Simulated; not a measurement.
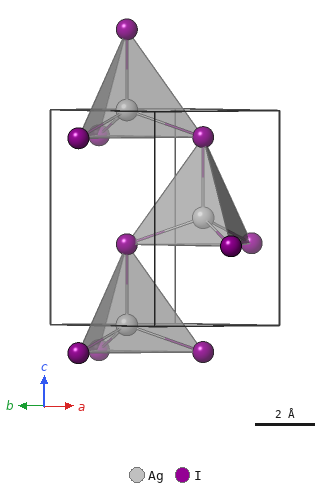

The structure (polyhedral view of the cell of the calculation, seen at an oblique angle; polyhedra are completed across the faces of the cell). An atom can appear more than once, as a periodic image.

## Run report: AgI, field-gradient calculation

- system: AgI (P6₃mc, 4 atoms in the cell)
- method: DFT, LDA, PAW with the program's default frozen-core files, scalar-relativistic, no spin polarisation

The structure derives from an entry of the Crystallography Open Database. It belongs to a series of runs on one base structure; here: zz strain of -2 %, PAW files. Figures and captions count atoms from 1; the log counts them from 0 in places.

Input:
```yaml
crystal:
  lattice:
    - [4.5800015808, 0.0, 0.0]
    - [-2.2900007904, 3.9663977183, 0.0]
    - [0.0, 0.0, 7.3598]
  atoms:
    - { symbol: Ag, position: [0.3333333333, 0.6666666667, 0.0] }
    - { symbol: Ag, position: [0.6666666667, 0.3333333333, 0.5] }
    - { symbol: I, position: [0.3333333333, 0.6666666667, 0.375] }
    - { symbol: I, position: [0.6666666667, 0.3333333333, 0.875] }
kpoints:
  mp_grid: { grid: [8, 8, 4] }
scf:
  occupations: { method: fermi_dirac, width: 0.02 }
hamiltonian:
  xc: lda
  pseudopotentials: { kind: paw }
output:
  forces: true
  stress: true
  eigenvalues: true
  efg: { contact_densities: true }
  write_density: true
  write_potential: true
  elf: true
  volumetric_format: npy
```

Run on 1 thread of Arm Neoverse V1, 24 GiB of memory available, shared host.

Run as:
```bash
dft run input.yaml --threads 1 --pin off --max-ram 4096MiB --backend cpu --events-out ev --progress --plain --runs-dir out
```

The program's output:
```
Ag, I: output.efg is read without spin–orbit coupling, which moves field gradients at and beside such atoms by some per cent and up to a factor of two; PAW files take it under magnetization.noncollinear and magnetization.spin_orbit
Engine: dft, aarch64-unknown-linux-gnu
Pseudopotentials: kind: paw
Pseudopotential: Ag, paw, valence charge 19, recommended cutoff 420 eV (normal), Ag.paw
Pseudopotential: I, paw, valence charge 17, recommended cutoff 420 eV (normal), I.paw
Functional definition: SPW92
  exchange = slater_x
  correlation = pw_c
Crystal: 4 atoms, lattice volume = 133.699 Å³
Basis set: ecut = 420 eV, 2623 PW (Γ)
Bands: 44, of which v1, the nominal top of the filled ones, is band 36 counted from 1 (35 counted from 0)
Symmetry: 12 space group operations
Space group: P63mc (ITA 186), of the structure as read, at distance tolerance 5.1e-5 Å
k-points: 30 of 256 (time reversal used)
Non-local potential: Ag, projectors of the file, l = 0: 3, l = 1: 2, l = 2: 2, l = 3: 1
Non-local potential: I, projectors of the file, l = 0: 2, l = 1: 2, l = 2: 2, l = 3: 2
PAW form: soft (Blöchl's): semilocal exchange-correlation on the pseudo side does not see the compensation charge
PAW frozen core: Ag, regenerated for the run's functional, and the local potential with it (the file was generated under x = pbe(κ = 0.804, μ = 0.2195149727645171), c = pbe(β = 0.06672455060314922))
PAW frozen core: I, regenerated for the run's functional, and the local potential with it (the file was generated under x = pbe(κ = 0.804, μ = 0.2195149727645171), c = pbe(β = 0.06672455060314922))
PAW one-centre angular grid: Ag, 590 points (default); XC on 64 Gauss nodes
PAW one-centre angular grid: I, 590 points (default); XC on 64 Gauss nodes
Initial density: superposition of atomic densities (neutral atoms: chi_scale 0, normalization atom), corrected by the library's trained network
Initial wavefunctions: pseudopotential atomic-orbital guess
Functional: x = slater, c = lda
SCF iter   1: F=—  HF=-29628.597658 eV  |F-HF|=—  |Δ(HF+E_count)|=         —  Δρ=7.26e-3  dr2=5.42e-2  ethr=1.77e-3  ⟨swp⟩=8.0  Hψ=5791  notcnv=0
preconditioner: auto → Resta (q_TF=auto, 2.461 Å⁻¹)  ε∞=5.1  [insulator: Δε(μ)=1.031 eV  Ē_g=9.554 eV  σ=0.020 eV  W_gap=1.00  n_scr=34 (ndim 8)  ℏωp=19.3 eV  f_vac=0.211  D(μ)=0.00/eV (n_scr^D=0)  ε∞_Penn≈5.1]
SCF iter   2: F=—  HF=-29628.583647 eV  |F-HF|=—  |Δ(HF+E_count)|=   1.40e-2  Δρ=2.86e-3  dr2=7.25e-3  ethr=7.53e-5  ⟨swp⟩=2.2  Hψ=2205  notcnv=0  defer=87
SCF iter   3: F=—  HF=-29628.582297 eV  |F-HF|=—  |Δ(HF+E_count)|=   1.35e-3  Δρ=1.24e-3  dr2=1.80e-3  ethr=1.01e-5  ⟨swp⟩=2.0  Hψ=1360  notcnv=0  defer=87
SCF iter   4: F=—  HF=-29628.582143 eV  |F-HF|=—  |Δ(HF+E_count)|=   1.54e-4  Δρ=2.10e-4  dr2=7.80e-5  ethr=2.49e-6  ⟨swp⟩=2.0  Hψ=1690  notcnv=0  defer=87
SCF iter   5: F=—  HF=-29628.582203 eV  |F-HF|=—  |Δ(HF+E_count)|=   6.08e-5  Δρ=6.64e-5  dr2=1.11e-5  ethr=1.08e-7  ⟨swp⟩=1.6  Hψ=1361  notcnv=0  defer=87
SCF iter   6: F=—  HF=-29628.582210 eV  |F-HF|=—  |Δ(HF+E_count)|=   6.70e-6  Δρ=1.62e-5  dr2=6.05e-7  ethr=1.54e-8  ⟨swp⟩=2.0  Hψ=1733  notcnv=0  defer=87
SCF iter   7: F=-29628.582211 eV  HF=-29628.582211 eV  |F-HF|=7.35e-9  |Δ(HF+E_count)|=   4.66e-7  Δρ=5.52e-6  dr2=4.54e-8  ethr=1.39e-10  ⟨swp⟩=15.7  Hψ=9856  notcnv=0
SCF 1 converged in 7 iterations: F = -29628.582211 eV  dr2 = 4.54e-8
  greatest PAW one-centre occupation: 1.002 electrons in one spin orbital (limit 2), on the Ag atom at site 1 (counted from 0), in its partial waves of l = 0
```

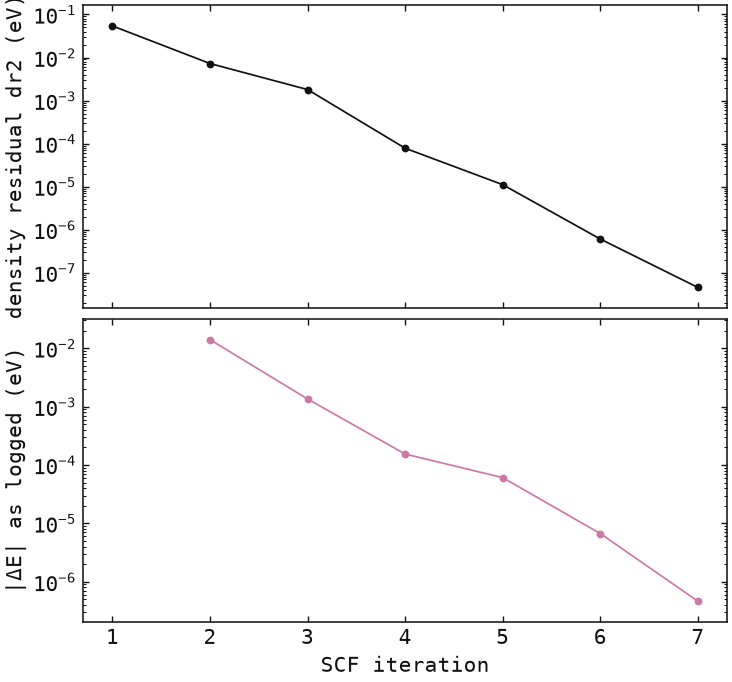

Convergence of the self-consistent field: density residual dr2 and size of the energy change against the SCF iteration. The residual falls at every step.

```
SCF converged after 7 iterations
Free energy (F): -29628.582211 eV
Harris-Foulkes:  -29628.582211 eV  (|F-HF|=7.35e-9)
Internal energy: -29628.582211 eV  (E = F + TS)
E sigma→0 (E₀):  -29628.582211 eV
Fermi energy:    7.391082 eV
--- Per-component energies (eV) ---
  E_band       = -1563.030047
  E_kinetic    = 1436.138908
  E_local      = -10958.898459  (includes V_loc(G=0)·N_el)
  E_nonlocal   = 6.728513
  E_hartree    = 5174.869628
  E_xc         = -619.141281
  E_vxc        = -722.926905  (∫ρ·V_xc dr)
  E_paw        = -16865.704915  (= ΣΔE_a)
  E_vpaw       = -1673.793301  (= ΣTr[D̂ρ^β])
  E_aug_tail   = 0.000674  (compensation charges beyond the density's cutoff)
  E_ewald      = -7805.587324
  E_core_change = 3.012045  (= ΣΔE_core)
  E_smearing   = -0.000000  (= −TS)
  E_closure    = -0.000000  (closes the sum)
  Σ components = -29628.582211   (vs F -29628.582211, Δ=0.00e0)
--- Forces (eV/Å), atoms counted from 1 ---
  atom   1  Ag    -0.00000000    -0.00000000    -0.08324547
  atom   2  Ag     0.00000000     0.00000000    -0.08324547
  atom   3  I      0.00000000    -0.00000000     0.08327451
  atom   4  I      0.00000000     0.00000000     0.08327451
  max |Σ_I F_I| component: 5.81e-5 eV/Å
--- Stress (GPa, compression-positive) ---
       -1.922871       0.000000       0.000000
        0.000000      -1.922871       0.000000
        0.000000       0.000000      -0.959096
  P = ⅓ Tr σ = -1.6016 GPa (-16.016 kbar)
--- PAW observables at the nuclei: V_zz in 10²¹ V/m², potentials from the cell's mean, atoms counted from 1 ---
  atom   1  Ag V_zz =    -0.659194   η = 0.0000   by run symmetry: allowed
            electrostatic potential = -7473.956634 V   contact ρ = 944516.435124 e/Å³
  atom   2  Ag V_zz =    -0.659194   η = 0.0000   by run symmetry: allowed
            electrostatic potential = -7473.956634 V   contact ρ = 944516.435124 e/Å³
  atom   3  I  V_zz =    -0.054201   η = 0.0000   by run symmetry: allowed
            electrostatic potential = -8887.542187 V   contact ρ = 1597653.060209 e/Å³
  atom   4  I  V_zz =    -0.054201   η = 0.0000   by run symmetry: allowed
            electrostatic potential = -8887.542187 V   contact ρ = 1597653.060209 e/Å³
--- Band table (eV; the first three rows and the last of 30) ---
  k-point 0: bands = ["-83.6818", "-83.6818", "-47.2655", "-47.2653", "-47.2603", "-47.2603", "-47.2603", "-47.2603", "-38.0069", "-38.0065", "-38.0048", "-38.0048", "-38.0047", "-38.0047", "-38.0011", "-38.0011", "-38.0009", "-38.0009", "-6.2023", "-5.8714", "2.4529", "2.4677", "2.4806", "2.4806", "2.6322", "2.6322", "3.5775", "3.5775", "3.6832", "3.6832", "3.7851", "6.0346", "6.0346", "6.7961", "6.8297", "6.8297", "7.9364", "9.1896", "12.3945", "12.3945", "12.7629", "13.3865", "13.3865", "14.1098"]
  k-point 1: bands = ["-83.6818", "-83.6818", "-47.2655", "-47.2654", "-47.2603", "-47.2603", "-47.2603", "-47.2603", "-38.0068", "-38.0066", "-38.0047", "-38.0047", "-38.0047", "-38.0047", "-38.0010", "-38.0010", "-38.0009", "-38.0009", "-6.1559", "-5.9220", "2.3778", "2.4038", "2.4966", "2.4966", "2.6029", "2.6029", "3.5981", "3.5981", "3.6740", "3.6740", "4.1925", "6.0788", "6.1441", "6.1441", "6.7055", "6.7055", "8.6662", "9.2555", "12.3099", "12.4648", "12.4648", "13.1355", "13.1355", "13.4137"]
  k-point 2: bands = ["-83.6818", "-83.6818", "-47.2654", "-47.2654", "-47.2603", "-47.2603", "-47.2603", "-47.2603", "-38.0067", "-38.0067", "-38.0047", "-38.0047", "-38.0047", "-38.0047", "-38.0010", "-38.0010", "-38.0010", "-38.0010", "-6.0410", "-6.0410", "2.3349", "2.3349", "2.5433", "2.5433", "2.5433", "2.5433", "3.6416", "3.6416", "3.6416", "3.6416", "5.0719", "5.0719", "6.4176", "6.4176", "6.4176", "6.4176", "9.2789", "9.2789", "12.3576", "12.3576", "12.7221", "12.7221", "12.7221", "12.7221"]
  k-point 29: bands = ["-83.6818", "-83.6818", "-47.2654", "-47.2654", "-47.2604", "-47.2604", "-47.2604", "-47.2604", "-38.0066", "-38.0066", "-38.0049", "-38.0049", "-38.0048", "-38.0048", "-38.0010", "-38.0010", "-38.0009", "-38.0009", "-5.8159", "-5.8159", "2.3537", "2.3537", "2.6615", "2.6615", "2.8710", "2.8710", "3.5947", "3.5947", "3.8249", "3.8249", "3.9546", "3.9546", "4.8608", "4.8608", "5.6818", "5.6818", "10.6043", "10.6043", "12.1934", "12.1934", "12.7039", "12.7039", "14.5683", "14.5683"]
```

File rho_z.tsv:
```
# z_ang	rho[e/angstrom^3]
# format = dft-planar-average/11
# lattice	4.580001581	0.000000000	0.000000000
# lattice	-2.290000790	3.966397718	0.000000000
# lattice	0.000000000	0.000000000	7.359800000
# sites	4
# site	47	0.000000000	2.644265146	0.000000000
# site	47	2.290000790	1.322132573	3.679900000
# site	53	0.000000000	2.644265146	2.759925000
# site	53	2.290000790	1.322132573	6.439825000
0.000000	1.162230e0
0.147196	1.049879e0
0.294392	8.279399e-1
0.441588	5.693238e-1
0.588784	3.447456e-1
0.735980	1.929021e-1
0.883176	1.126853e-1
1.030372	7.716729e-2
1.177568	6.289356e-2
1.324764	6.125432e-2
1.471960	6.890983e-2
1.619156	8.553386e-2
1.766352	1.117507e-1
1.913548	1.482721e-1
2.060744	2.007620e-1
2.207940	3.090494e-1
2.355136	5.035271e-1
2.502332	7.346893e-1
2.649528	9.156226e-1
2.796724	9.902183e-1
2.943920	9.675818e-1
3.091116	9.139410e-1
3.238312	9.135622e-1
3.385508	1.007581e0
3.532704	1.131064e0
3.679900	1.162230e0
3.827096	1.049879e0
3.974292	8.279399e-1
4.121488	5.693238e-1
4.268684	3.447456e-1
4.415880	1.929021e-1
4.563076	1.126853e-1
4.710272	7.716729e-2
4.857468	6.289356e-2
5.004664	6.125432e-2
5.151860	6.890983e-2
5.299056	8.553386e-2
5.446252	1.117507e-1
5.593448	1.482721e-1
5.740644	2.007620e-1
5.887840	3.090494e-1
6.035036	5.035271e-1
6.182232	7.346893e-1
6.329428	9.156226e-1
6.476624	9.902183e-1
6.623820	9.675818e-1
6.771016	9.139410e-1
6.918212	9.135622e-1
7.065408	1.007581e0
7.212604	1.131064e0
```

File v_z.tsv:
```
# z_ang	v_es[eV]	v_tot[eV]
# format = dft-planar-average/11
# xc	lda
# density_cutoff_ev	1680
# datasets	Ag=:simpson_from_first_knot:soft:shift=-2132924	I=:simpson_from_first_knot:soft:shift=-2678021
# lattice	4.580001581	0.000000000	0.000000000
# lattice	-2.290000790	3.966397718	0.000000000
# lattice	0.000000000	0.000000000	7.359800000
# sites	4
# site	47	0.000000000	2.644265146	0.000000000
# site	47	2.290000790	1.322132573	3.679900000
# site	53	0.000000000	2.644265146	2.759925000
# site	53	2.290000790	1.322132573	6.439825000
0.000000	2.578964e0	-8.573806e0
0.147196	3.762471e0	-6.868621e0
0.294392	4.970519e0	-4.990575e0
0.441588	6.204272e0	-2.983278e0
0.588784	7.485811e0	-8.800373e-1
0.735980	8.748414e0	1.185189e0
0.883176	9.876290e0	3.015676e0
1.030372	1.067174e1	4.335088e0
1.177568	1.105505e1	5.012431e0
1.324764	1.115709e1	5.170093e0
1.471960	1.102000e1	4.875211e0
1.619156	1.059102e1	4.116226e0
1.766352	9.760769e0	2.827000e0
1.913548	8.624396e0	1.141838e0
2.060744	7.537672e0	-5.542797e-1
2.207940	6.784976e0	-1.945426e0
2.355136	6.416282e0	-2.933766e0
2.502332	6.276364e0	-3.632350e0
2.649528	6.040447e0	-4.360822e0
2.796724	5.326289e0	-5.520700e0
2.943920	4.145514e0	-7.095612e0
3.091116	2.849344e0	-8.687840e0
3.238312	1.828883e0	-9.858943e0
3.385508	1.393922e0	-1.028229e1
3.532704	1.680846e0	-9.819738e0
3.679900	2.578964e0	-8.573806e0
3.827096	3.762471e0	-6.868621e0
3.974292	4.970519e0	-4.990575e0
4.121488	6.204272e0	-2.983278e0
4.268684	7.485811e0	-8.800373e-1
4.415880	8.748414e0	1.185189e0
4.563076	9.876290e0	3.015676e0
4.710272	1.067174e1	4.335088e0
4.857468	1.105505e1	5.012431e0
5.004664	1.115709e1	5.170093e0
5.151860	1.102000e1	4.875211e0
5.299056	1.059102e1	4.116226e0
5.446252	9.760769e0	2.827000e0
5.593448	8.624396e0	1.141838e0
5.740644	7.537672e0	-5.542797e-1
5.887840	6.784976e0	-1.945426e0
6.035036	6.416282e0	-2.933766e0
6.182232	6.276364e0	-3.632350e0
6.329428	6.040447e0	-4.360822e0
6.476624	5.326289e0	-5.520700e0
6.623820	4.145514e0	-7.095612e0
6.771016	2.849344e0	-8.687840e0
6.918212	1.828883e0	-9.858943e0
7.065408	1.393922e0	-1.028229e1
7.212604	1.680846e0	-9.819738e0
```

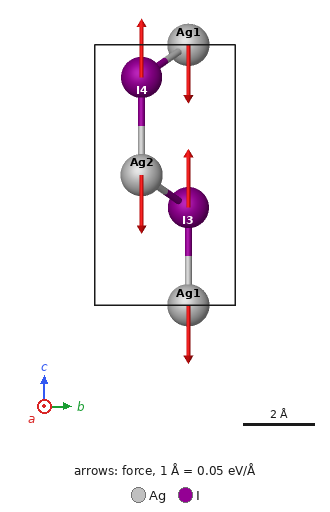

Forces on the atoms as red arrows (ball-and-stick view of the cell of the calculation, along the a axis; atoms are numbered from 1 in the order of the input). The largest act on I3, I4 (0.08 eV/Å); Ag1, Ag2 (0.08 eV/Å). The geometry is not a stationary point of this energy.

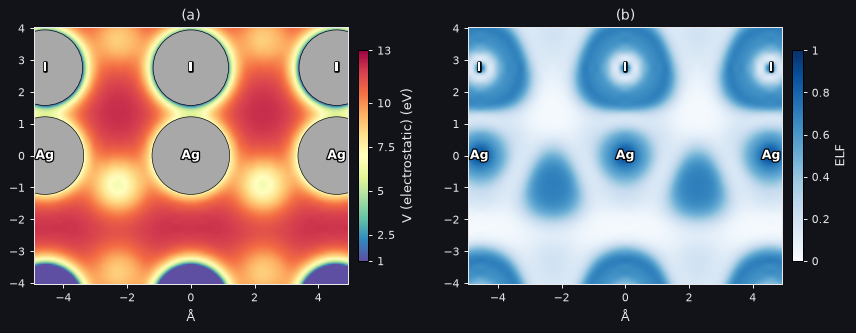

(a) electrostatic potential energy of an electron; (b) electron localisation function on the (010) plane of the conventional cell. Grey discs, where drawn, cover atomic cores. The section cuts through Ag and I sites. Ag–I (2.76 Å): the ELF peaks at about 0.65 in the valence shell of I, 0.9 Å from its nucleus, and drops to about 0.15 between the two atoms. The strong features right at Ag lie inside the PAW spheres (semicore, d or f shells) and say nothing about bonding. Outside the cores the potential energy rises away from the atoms and is highest about 2.6 Å from the nearest atoms; outside the discs it spans about 10 eV, and its zero is arbitrary. In a PAW calculation such maps are meaningful between the atoms, not at the nuclei.

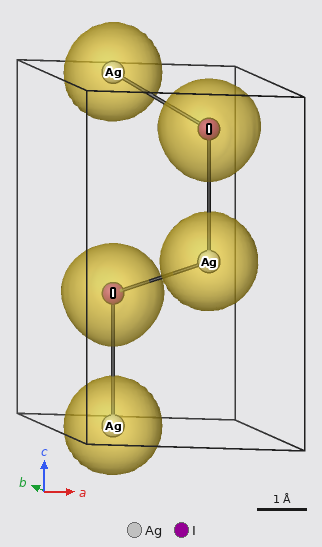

Isosurface of the valence pseudo-density at 0.6 e/Å³ (yellow), seen slightly off an axis. Sticks mark near contacts. The outline is the cell set on symmetry axes. At this value the density breaks into separate islands; it holds about 80 % of the electrons treated as valence (semicore included). It is pinched off along the Ag–I (2.76 Å) contacts. On the grid the lowest density along these lines, outside the cores, is 0.36 e/Å³ (Ag–I, 2.76 Å).

Results in brief:

```csv
quantity,value
outcome,converged
space group (tolerance 0.01 Å),P6₃mc (186)
electrons treated,72
free energy,−29628.5822 eV
Fermi energy,7.391 eV
gap on the k-point mesh,1.11 eV
pressure,−1.60 GPa
field gradient V_zz (10²¹ V/m²),"Ag −0.66, Ag −0.66, I −0.0542, I −0.0542"
largest force (length of the vector),0.083 eV/Å
wall time,22 s
peak memory,0.45 GiB
```

The program warns: the field gradients leave out spin–orbit coupling.
